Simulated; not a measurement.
## Two runs on SnO$_{2}$

System: SnO$_{2}$ (P1, 6 atoms in the cell).
Method of run 1: DFT LDA, scalar-relativistic, plane waves, PAW, no spin polarisation.

The structure derives from a Materials Project entry. Text and figures count atoms from 1; the logs count them from 0 in places.

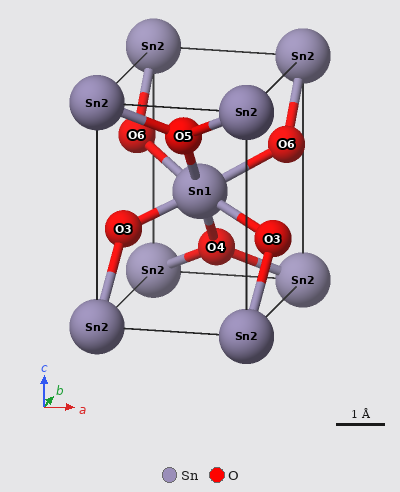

The input geometry (ball-and-stick view of the cell of the calculation, set on other vectors, seen slightly off an axis; atoms are numbered from 1 in the order of the input).

**Input file, run 1**
```yaml
crystal:
  lattice:
    - [4.788004, 0.0, 0.0]
    - [0.0, 4.866582, 0.0]
    - [0.0, 0.0, 3.240898]
  atoms:
    - { symbol: Sn, position: [0.5, 0.5, 0.5] }
    - { symbol: Sn, position: [0.0, 0.0, 0.0] }
    - { symbol: O, position: [0.3280297987, 0.3566327043, 0.0534435458] }
    - { symbol: O, position: [0.791855, 0.178958, 0.5] }
    - { symbol: O, position: [0.208145, 0.821042, 0.5] }
    - { symbol: O, position: [0.708145, 0.678958, 0.0] }
basis:
  ecutwfc: 420
kpoints:
  mp_grid: { grid: [6, 6, 8] }
hamiltonian:
  xc: lda
scf:
  occupations: { method: gaussian, width: 0.05 }
output:
  forces: true
  stress: true
  eigenvalues: true
```

Launched with:
```bash
dft run input.yaml --threads 2 --pin off --max-ram 5120MiB --backend cpu --events-out ev --progress --plain --runs-dir out
```

Hardware: 2 threads of Intel Xeon (Granite Rapids), 192 GiB of memory available, shared host.

**Output, shortened to warnings, some set-up lines, iterations and results (run 1)**
```
Basis set: ecut = 420 eV, 1479 PW (Γ)
Symmetry: 1 space group operations
k-points: 148 of 288 (time reversal used)
Initial density: superposition of atomic densities (neutral atoms: chi_scale 0, normalization atom), corrected by the library's trained network
[...]
SCF iter   1: F=—  HF=-13979.375894 eV  |F-HF|=—  |Δ(HF+E_count)|=         —  Δρ=1.84e-2  dr2=2.18e-1  ethr=1.77e-3  ⟨swp⟩=6.2  Hψ=21152  notcnv=0  defer=10
SCF iter   2: F=—  HF=-13979.314601 eV  |F-HF|=—  |Δ(HF+E_count)|=   6.13e-2  Δρ=4.78e-3  dr2=6.66e-3  ethr=4.20e-4  ⟨swp⟩=2.2  Hψ=8288  notcnv=0  defer=252
SCF iter   3: F=—  HF=-13979.312359 eV  |F-HF|=—  |Δ(HF+E_count)|=   2.24e-3  Δρ=2.09e-3  dr2=1.79e-3  ethr=1.28e-5  ⟨swp⟩=2.5  Hψ=8239  notcnv=0  defer=104
SCF iter   4: F=—  HF=-13979.311770 eV  |F-HF|=—  |Δ(HF+E_count)|=   5.89e-4  Δρ=3.83e-4  dr2=9.50e-5  ethr=3.44e-6  ⟨swp⟩=2.0  Hψ=8240  notcnv=0  defer=104
SCF iter   5: F=—  HF=-13979.311767 eV  |F-HF|=—  |Δ(HF+E_count)|=   2.73e-6  Δρ=1.95e-4  dr2=2.31e-5  ethr=1.83e-7  ⟨swp⟩=2.0  Hψ=6087  notcnv=0  defer=104
SCF iter   6: F=—  HF=-13979.311764 eV  |F-HF|=—  |Δ(HF+E_count)|=   3.47e-6  Δρ=6.38e-5  dr2=2.76e-6  ethr=4.44e-8  ⟨swp⟩=2.0  Hψ=6143  notcnv=0  defer=104
SCF iter   7: F=—  HF=-13979.311764 eV  |F-HF|=—  |Δ(HF+E_count)|=   2.21e-7  Δρ=1.68e-5  dr2=2.13e-7  ethr=5.31e-9  ⟨swp⟩=2.2  Hψ=5981  notcnv=0  defer=104
SCF iter   8: F=—  HF=-13979.311764 eV  |F-HF|=—  |Δ(HF+E_count)|=   4.09e-9  Δρ=1.29e-5  dr2=1.06e-7  ethr=1.92e-10  ⟨swp⟩=8.8  Hψ=19003  notcnv=0
SCF iter   9: F=-13979.311764 eV  HF=-13979.311764 eV  |F-HF|=7.82e-11  |Δ(HF+E_count)|=   2.09e-8  Δρ=1.39e-6  dr2=1.41e-9  ethr=1.92e-10  ⟨swp⟩=5.0  Hψ=15871  notcnv=0
SCF 1 converged in 9 iterations: F = -13979.311764 eV  dr2 = 1.41e-9
SCF converged after 9 iterations
Free energy (F): -13979.311764 eV
Harris-Foulkes:  -13979.311764 eV  (|F-HF|=7.82e-11)
Internal energy: -13979.311764 eV  (E = F + TS)
E sigma→0 (E₀):  -13979.311764 eV
Fermi energy:    8.669492 eV
--- Per-component energies (eV) ---
  E_band       = -171.741925
  E_kinetic    = 1076.966938
  E_local      = -3031.808047  (includes V_loc(G=0)·N_el)
  E_nonlocal   = 150.623339
  E_hartree    = 1543.649231
  E_xc         = -1040.897015
  E_vxc        = -562.880302  (∫ρ·V_xc dr)
  E_paw        = -8600.721482  (= ΣΔE_a)
  E_vpaw       = -891.952345  (= ΣTr[D̂ρ^β])
  E_aug_tail   = 0.010065  (compensation charges beyond the density's cutoff)
  E_ewald      = -4078.372274
  E_core_change = 1.237482  (= ΣΔE_core)
  E_smearing   = -0.000000  (= −TS)
  E_closure    = 0.000000  (closes the sum)
  Σ components = -13979.311764   (vs F -13979.311764, Δ=0.00e0)
--- Forces (eV/Å), atoms counted from 1 ---
  atom   1  Sn     2.73784120     2.40597069     4.09126494
  atom   2  Sn    -0.02964394    -0.10845477     0.12597118
  atom   3  O     -3.89922781    -3.73002863    -4.55391290
  atom   4  O      0.68279960    -0.08716309     0.25750365
  atom   5  O     -0.29315106     0.65373435     0.27279822
  atom   6  O      0.80137746     0.86593664    -0.19363039
  max |Σ_I F_I| component: 5.29e-6 eV/Å
--- Stress (GPa, compression-positive) ---
       -3.122692       3.220454       5.499085
        3.220454      -5.489809       4.357083
        5.499085       4.357083      -2.278474
  P = ⅓ Tr σ = -3.6303 GPa (-36.303 kbar)
```

Run 2 used a changed input.

**The two runs side by side**

| quantity | run 1 | run 2 |
| --- | --- | --- |
| outcome | converged | converged |
| free energy per atom (eV) | −2329.8853 | −2330.0246 |
| gap on the mesh (eV) | 0.74 | 0.71 |
| pressure (GPa) | −3.63 | −10.47 |
| largest force (eV/Å) | 7.061 | 1.158 |
| SCF iterations | 9 | 8 |
| irreducible k-points | 148 | 148 |
| plane waves at Γ | 1479 | 1479 |
| wall time (shared host) | 9.1 s | 8.8 s |

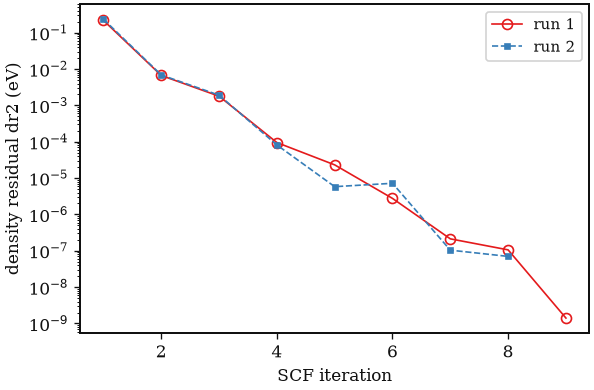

Convergence of the two runs: density residual dr2 against the SCF iteration. Run 1 takes 9 iterations in all, and run 2 takes 8.

Which change of the input explains these differences?

The change (lines with − go, lines with + come):
```diff
-    - { symbol: O, position: [0.3280297987, 0.3566327043, 0.0534435458] }
+    - { symbol: O, position: [0.3008986997, 0.3299396761, 0.0133608865] }
```

With the same functional and potentials, run 2 lies 139.3 meV per atom lower. The gap on the mesh goes from 0.74 to 0.71 eV. The pressure goes from −3.63 to −10.47 GPa. The largest force goes from 7.061 to 1.158 eV/Å. The SCF takes 8 iterations against 9.

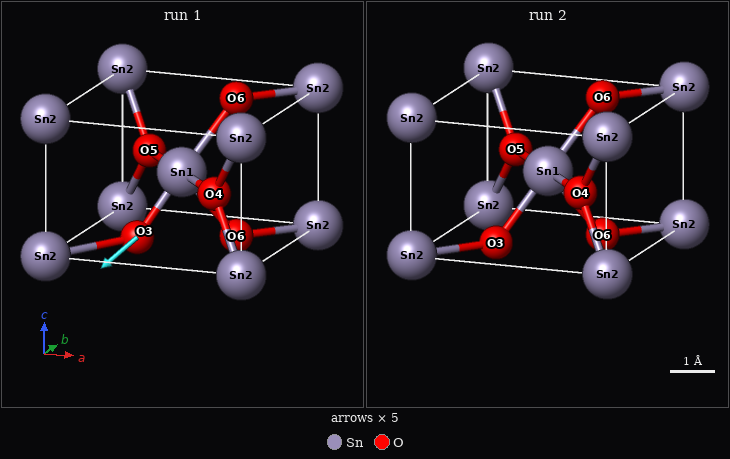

The two input geometries at one scale (ball-and-stick view of the cell of the calculation, seen slightly off an axis). The teal arrows on the first give the shifts of the atoms relative to the cell, magnified 5 times. The largest move is that of O3, 0.22 Å. Sn stays in place. The cell stays as it was. Among the contacts that change: Sn1–O3 1.805 → 2.020 Å, Sn2–O3 2.347 → 2.158 Å.

**Output, shortened to warnings, some set-up lines, iterations and results (run 2)**
```
Basis set: ecut = 420 eV, 1479 PW (Γ)
Symmetry: 1 space group operations
k-points: 148 of 288 (time reversal used)
Initial density: superposition of atomic densities (neutral atoms: chi_scale 0, normalization atom), corrected by the library's trained network
[...]
SCF iter   1: F=—  HF=-13980.216942 eV  |F-HF|=—  |Δ(HF+E_count)|=         —  Δρ=1.90e-2  dr2=2.35e-1  ethr=1.77e-3  ⟨swp⟩=6.1  Hψ=20940  notcnv=0  defer=11
SCF iter   2: F=—  HF=-13980.150628 eV  |F-HF|=—  |Δ(HF+E_count)|=   6.63e-2  Δρ=4.90e-3  dr2=6.87e-3  ethr=4.51e-4  ⟨swp⟩=2.2  Hψ=8045  notcnv=0  defer=261
SCF iter   3: F=—  HF=-13980.148241 eV  |F-HF|=—  |Δ(HF+E_count)|=   2.39e-3  Δρ=2.15e-3  dr2=1.91e-3  ethr=1.32e-5  ⟨swp⟩=2.5  Hψ=8429  notcnv=0  defer=113
SCF iter   4: F=—  HF=-13980.147619 eV  |F-HF|=—  |Δ(HF+E_count)|=   6.23e-4  Δρ=3.61e-4  dr2=8.16e-5  ethr=3.67e-6  ⟨swp⟩=2.0  Hψ=7915  notcnv=0  defer=113
SCF iter   5: F=—  HF=-13980.147616 eV  |F-HF|=—  |Δ(HF+E_count)|=   2.96e-6  Δρ=9.57e-5  dr2=5.81e-6  ethr=1.57e-7  ⟨swp⟩=2.3  Hψ=6195  notcnv=0  defer=113
SCF iter   6: F=—  HF=-13980.147618 eV  |F-HF|=—  |Δ(HF+E_count)|=   1.84e-6  Δρ=1.06e-4  dr2=7.19e-6  ethr=1.12e-8  ⟨swp⟩=2.0  Hψ=6837  notcnv=0  defer=113
SCF iter   7: F=—  HF=-13980.147616 eV  |F-HF|=—  |Δ(HF+E_count)|=   1.46e-6  Δρ=1.32e-5  dr2=1.04e-7  ethr=1.92e-10  ⟨swp⟩=8.4  Hψ=23117  notcnv=0
SCF iter   8: F=-13980.147616 eV  HF=-13980.147616 eV  |F-HF|=6.41e-8  |Δ(HF+E_count)|=   4.40e-9  Δρ=1.05e-5  dr2=7.01e-8  ethr=1.92e-10  ⟨swp⟩=5.0  Hψ=16785  notcnv=0
SCF 1 converged in 8 iterations: F = -13980.147616 eV  dr2 = 7.01e-8
SCF converged after 8 iterations
Free energy (F): -13980.147616 eV
Harris-Foulkes:  -13980.147616 eV  (|F-HF|=6.41e-8)
Internal energy: -13980.147616 eV  (E = F + TS)
E sigma→0 (E₀):  -13980.147616 eV
Fermi energy:    8.609860 eV
--- Per-component energies (eV) ---
  E_band       = -171.575837
  E_kinetic    = 1073.741040
  E_local      = -2971.826800  (includes V_loc(G=0)·N_el)
  E_nonlocal   = 149.862959
  E_hartree    = 1515.050372
  E_xc         = -1040.051735
  E_vxc        = -561.873349  (∫ρ·V_xc dr)
  E_paw        = -8600.326577  (= ΣΔE_a)
  E_vpaw       = -891.591330  (= ΣTr[D̂ρ^β])
  E_aug_tail   = 0.010054  (compensation charges beyond the density's cutoff)
  E_ewald      = -4107.844411
  E_core_change = 1.237482  (= ΣΔE_core)
  E_smearing   = -0.000000  (= −TS)
  E_closure    = 0.000000  (closes the sum)
  Σ components = -13980.147616   (vs F -13980.147616, Δ=0.00e0)
--- Forces (eV/Å), atoms counted from 1 ---
  atom   1  Sn     0.38072354     0.35078743     0.42855727
  atom   2  Sn     0.10502272     0.09706405     0.03119362
  atom   3  O     -0.63295794    -0.78094362    -0.57408024
  atom   4  O      0.31124595    -0.02853299     0.06655863
  atom   5  O     -0.20383155     0.17829926     0.06674431
  atom   6  O      0.03979145     0.18331332    -0.01897774
  max |Σ_I F_I| component: 1.26e-5 eV/Å
--- Stress (GPa, compression-positive) ---
       -9.529979       0.082931       0.543147
        0.082931     -10.223777       0.380312
        0.543147       0.380312     -11.644369
  P = ⅓ Tr σ = -10.4660 GPa (-104.660 kbar)
```

For run 2: The cell is under a tension of 10.5 GPa at this level, so it is not at its volume of zero pressure.
